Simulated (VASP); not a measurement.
# Energy of TlCl along an even scaling of the cell

System: TlCl (Fm-3m, 2 atoms in the cell).
Method: Kohn-Sham DFT of a periodic cell, PBE, VASP PAW PBE potentials, recommended, no spin polarisation (VASP 6.6.1).

The 7 runs differ only in the geometry, by an even scaling of the cell at fixed fractional positions. The structure derives from a Materials Project entry.

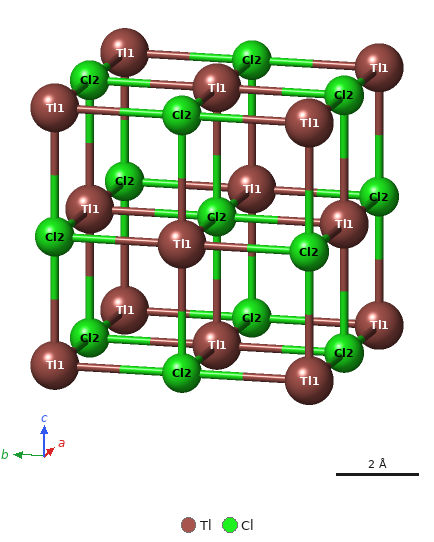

Figure 1. The structure of run 4 (ball-and-stick view of the cell 4 times as large as that of the calculation, set on its symmetry axes, seen at an oblique angle; atoms are numbered from 1 in the order of the input).

## INCAR of run 4
```
ALGO     = Normal         # electronic algorithm
EDIFF    = 1E-7           # SCF threshold, eV
ENCUT    = 520            # plane-wave cutoff, eV
GGA      = PE             # functional
ISIF     = 2              # what is computed and relaxed
ISMEAR   = -1             # smearing method
LASPH    = T              # aspherical terms in the spheres
LCHARG   = F              # write CHGCAR
LREAL    = F              # projectors in reciprocal space
LWAVE    = F              # write WAVECAR
NBANDS   = 17             # bands
NELM     = 80             # most SCF steps
PREC     = Accurate       # precision mode
SIGMA    = 0.05           # smearing width, eV
```

## KPOINTS of run 4
```
k-points
0
Gamma
  7 7 7
```

## POSCAR of run 4
```
TlCl
1.0
    0.0000000000      3.2195507644      3.2195507644
    3.2195507644      0.0000000000      3.2195507644
    3.2195507644      3.2195507644      0.0000000000
Tl Cl
1 1
Direct
    0.0000000000      0.0000000000      0.0000000000
    0.5000000000      0.5000000000      0.5000000000
```

Command:
```bash
cat potpaw_PBE.64/Tl_d/POTCAR potpaw_PBE.64/Cl/POTCAR > POTCAR
mpirun -np 1 vasp_std > vasp.out
```

Lattice vectors (Å) and fractional positions of run 4:
```
   0.000000    3.219551    3.219551
   3.219551    0.000000    3.219551
   3.219551    3.219551    0.000000
Tl  0.000000  0.000000  0.000000
Cl  0.500000  0.500000  0.500000
```

Run 5 has the same physical settings and fractional positions; its lattice vectors (Å) are:
```
   0.000000    3.240873    3.240873
   3.240873    0.000000    3.240873
   3.240873    3.240873    0.000000
```

## Results, with one run withheld

```csv
run,volume per atom (Å³),"free energy per atom, from the lowest run given (meV)",pressure (GPa),gap on the mesh (eV)
1,31.370,23.93,2.39,2.54
2,32.037,14.94,1.80,2.61
3,32.705,8.30,1.27,2.67
4,33.372,3.72,0.80,2.72
5,34.040,?,?,?
6,34.707,0.00,0.01,2.82
7,35.375,0.42,−0.33,2.87
```

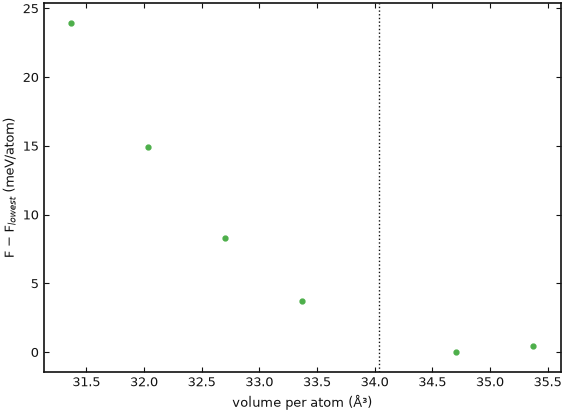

Figure 2. Free energy per atom of the runs given; the dotted line marks run 5.

Fit the runs given and predict run 5.

A cubic polynomial in V^(−2/3) (the Birch–Murnaghan form), fitted to the 6 runs given, misses them by at most 0.01 meV per atom. With x = V^(−2/3) − 0.09679 Å⁻², it reads F = 4.668 + 3125.4 x + 5.2769e+05 x² + 2.7915e+06 x³ (meV per atom). At run 5 it gives 1.03 meV per atom, and the run itself gives 1.03. The slope of the fit gives a pressure −dF/dV of 0.44 GPa there, and the run prints 0.38 GPa. The two needn't agree exactly: the fit is approximate, and the printed stress carries an error of its own. The fit has its minimum at 34.834 Å³ per atom, where V d²F/dV² gives 18.1 GPa: the bulk modulus at this level, since symmetry fixes the shape and the positions. The gap on the mesh goes, without turning, from 2.54 eV in run 1 to 2.87 eV in run 7; run 5 has 2.78 eV. These are gaps of this functional on this mesh, which can miss the band edges; they aren't the measured gap.

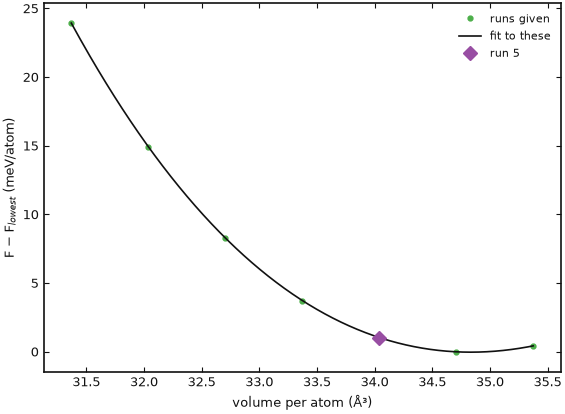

Figure 3. The fit and the withheld run.

## OSZICAR and lines of OUTCAR (run 5)
```
N       E                     dE             d eps       ncg     rms          rms(c)
DAV:   1     0.101110681289E+03    0.10111E+03   -0.96603E+03   688   0.101E+03
DAV:   2    -0.202766203242E+01   -0.10314E+03   -0.10027E+03   853   0.224E+02
DAV:   3    -0.646755966564E+01   -0.44399E+01   -0.44285E+01   786   0.411E+01
DAV:   4    -0.650511069011E+01   -0.37551E-01   -0.37546E-01   903   0.439E+00
DAV:   5    -0.650564434664E+01   -0.53366E-03   -0.53364E-03   894   0.496E-01    0.326E+00
DAV:   6    -0.611653725601E+01    0.38911E+00   -0.80457E-01   779   0.417E+00    0.203E+00
DAV:   7    -0.610209108288E+01    0.14446E-01   -0.18346E-01   806   0.172E+00    0.126E+00
DAV:   8    -0.610897495325E+01   -0.68839E-02   -0.30458E-02   762   0.111E+00    0.368E-01
DAV:   9    -0.610754013134E+01    0.14348E-02   -0.77162E-03   806   0.413E-01    0.100E-01
DAV:  10    -0.610805995743E+01   -0.51983E-03   -0.85949E-04   736   0.148E-01    0.268E-02
DAV:  11    -0.610810920483E+01   -0.49247E-04   -0.92125E-05   895   0.503E-02    0.214E-02
DAV:  12    -0.610810695888E+01    0.22460E-05   -0.21168E-05   796   0.290E-02    0.113E-02
DAV:  13    -0.610810676838E+01    0.19050E-06   -0.50479E-06   954   0.109E-02    0.376E-03
DAV:  14    -0.610810702284E+01   -0.25445E-06   -0.75646E-07   736   0.445E-03    0.856E-04
DAV:  15    -0.610810703041E+01   -0.75775E-08   -0.15992E-08   769   0.707E-04
   1 F= -.61081070E+01 E0= -.61081070E+01  d E =-.172657E-10
[... from OUTCAR:]
  free energy    TOTEN  =        -6.10810703 eV
  energy without entropy =       -6.10810703  energy(sigma->0) =       -6.10810703
 E-fermi :   2.3799     XC(G=0):  -8.0816     alpha+bet : -7.7282
  free  energy   TOTEN  =        -6.1081070304 eV
  energy  without entropy=       -6.1081070304  energy(sigma->0) =       -6.10810703
```

Notes: Spin–orbit coupling is left out, which matters for Tl.

Wall-clock times with 2 atoms in the input: PBE single point, 11 s; PBE equation of state (6 runs), 10 to 13 s each. They ran on one MPI rank of Intel Xeon 6975P-C (Granite Rapids). Each time covers all that its run computed. The hosts were shared with other jobs.
